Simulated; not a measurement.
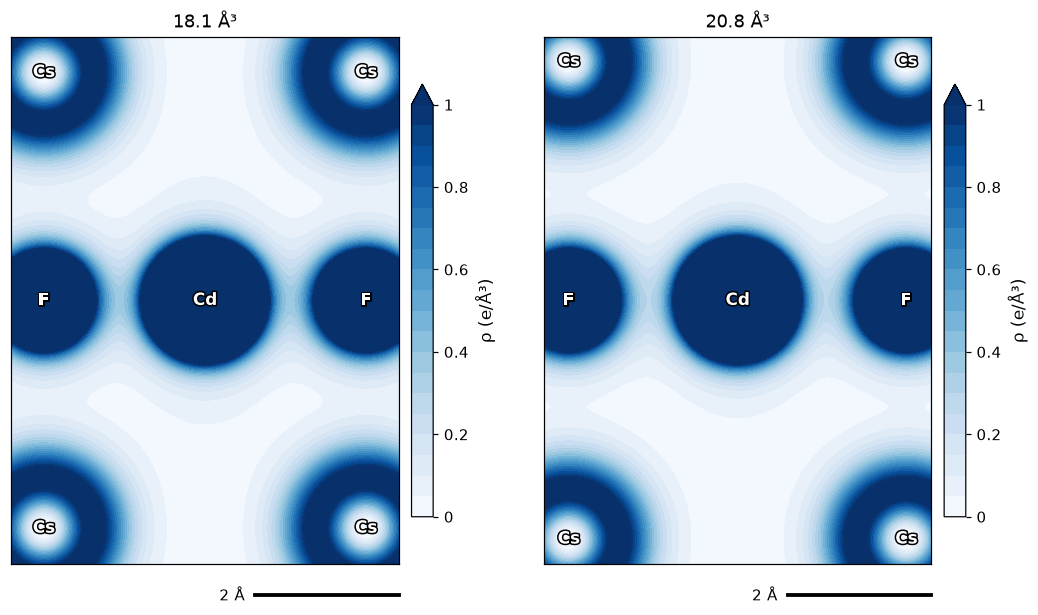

CsCdF3. The valence electron density of cells scaled evenly to different volumes (given per atom above each panel), on the (110) plane of each (indices in the axes of the cell below), at one length scale and on one colour scale.

A structure from a database of computed crystals, not necessarily the ambient phase.

The calculation used DFT PBE, scalar-relativistic, plane waves, PAW.

The density is the valence pseudo-density of a PAW calculation; it isn't the true density close to the nuclei.

The largest cell:

```cif
data_structure
_symmetry_space_group_name_H-M 'P 1'
_symmetry_Int_Tables_number 1
_cell_length_a 4.7001
_cell_length_b 4.7001
_cell_length_c 4.7001
_cell_angle_alpha 90.000
_cell_angle_beta 90.000
_cell_angle_gamma 90.000
_cell_volume 103.83
loop_
_atom_site_label
_atom_site_type_symbol
_atom_site_fract_x
_atom_site_fract_y
_atom_site_fract_z
_atom_site_occupancy
Cs1 Cs 0.00000 0.00000 0.00000 1
Cd1 Cd 0.50000 0.50000 0.50000 1
F1 F 0.00000 0.50000 0.50000 1
F2 F 0.50000 0.00000 0.50000 1
F3 F 0.50000 0.50000 0.00000 1
```

| volume (Å³/atom) | Cd–F contact in the plane (Å) | ρ at its midpoint (e/Å³) | pressure (GPa) | gap on the mesh (eV) | 
| --- | --- | --- | --- | --- |
| 18.07 | 2.243 | 0.400 | 2.6 | 3.37 | 
| 18.88 | 2.277 | ? | ? | ? | 
| 20.77 | 2.350 | 0.309 | −4.0 | 3.06 | 

Question: Estimate the missing row, and compare with the calculation.

Answer: Over the known rows ln ρ falls by 2.41 per Å of Cd–F distance (the line through the two), which gives 0.369 e/Å³ at 2.277 Å; the calculation gives 0.369 e/Å³. For the pressure, a straight line in volume between the neighbouring rows gives 0.6 GPa; the calculation gives 0.0, lower because pressure rises ever faster on compression. For the gap on the mesh, a straight line in volume between the neighbouring rows gives 3.28 eV; the calculation gives 3.28.

Wall time of the runs with 5 atoms in the input: PBE single point (2 runs), 4.3 to 4.5 s each; PBE cell relaxation, 22 s. They ran on one thread of Intel Xeon Platinum 8488C (Sapphire Rapids). Launch command: `dft run input.yaml --threads 1 --pin off --max-ram 2560MiB --backend cpu --events-out ev --progress --plain --runs-dir out`. Each time covers all that its run computed. The hosts were shared, and the program was a development build.
